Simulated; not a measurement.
Read the following structure.

```yaml
crystal:
  lattice:
    - [3.47226, 0.00000, 0.00000]
    - [-1.73613, 3.00707, 0.00000]
    - [0.00000, 0.00000, 5.68978]
  atoms:
    - { symbol: In, position: [0.00000, 0.00000, 0.00024] }
    - { symbol: Ga, position: [0.66667, 0.33333, 0.49325] }
    - { symbol: N, position: [0.66667, 0.33333, 0.14486] }
    - { symbol: N, position: [0.00000, 0.00000, 0.60325] }
```

> Before looking at a picture, describe the arrangement of atoms.

The stoichiometry is InGaN2. Space group P3m1 (No. 156), lattice primitive hexagonal. One cell contains 1 In, 1 Ga, 2 N, 4 atoms in all. The polyhedra are GaN4 tetrahedra and InN4 tetrahedra; they share corners. Each In atom has four N in a tetrahedral arrangement at 2.17 to 2.26 Å around it. Around each Ga lie four N in a tetrahedral arrangement at 1.98 to 2.10 Å. N takes two kinds of site: 1c with three In and one Ga in a distorted tetrahedral arrangement (2.17 Å to In, 1.98 Å to Ga); 1a with three Ga and one In in a distorted tetrahedral arrangement (2.10 Å to Ga, 2.26 Å to In). The bonds build a three-dimensional framework.

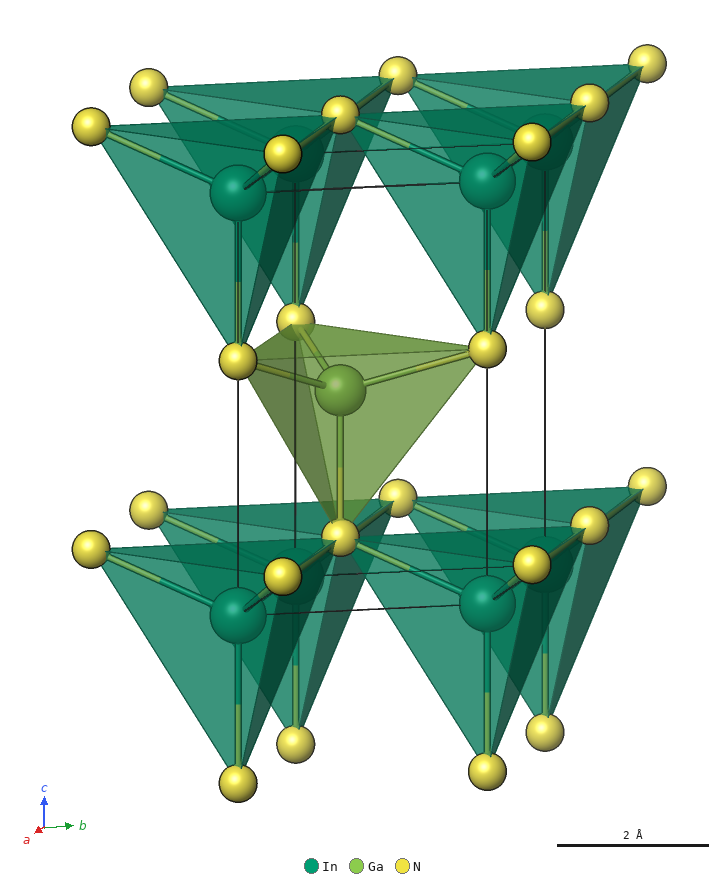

Crystal structure, polyhedral style, seen slightly off an axis. Atoms at the boundary of the conventional unit cell (the box) are drawn once for each face, edge or corner they touch. Some neighbours outside the box are added.

Its origin is a structure listed in the Materials Project. The cell was then strained or its atoms displaced on purpose. A calculation with the program used it as input.

At this level of theory the cell isn't at rest (stretched, at -14 GPa), so its distances can differ from those at equilibrium, the more so the softer the solid.

The HSE06 single point behind this (4 atoms in its input) took 64 s of wall time on 4 threads of Arm Neoverse V1, with a peak memory of 1.9 GiB. The command was `dft run input.yaml --threads 4 --pin off --max-ram 4608MiB --backend cpu --events-out ev --progress --plain --runs-dir out`. The host was shared, so the time is rough. The program was a development build.
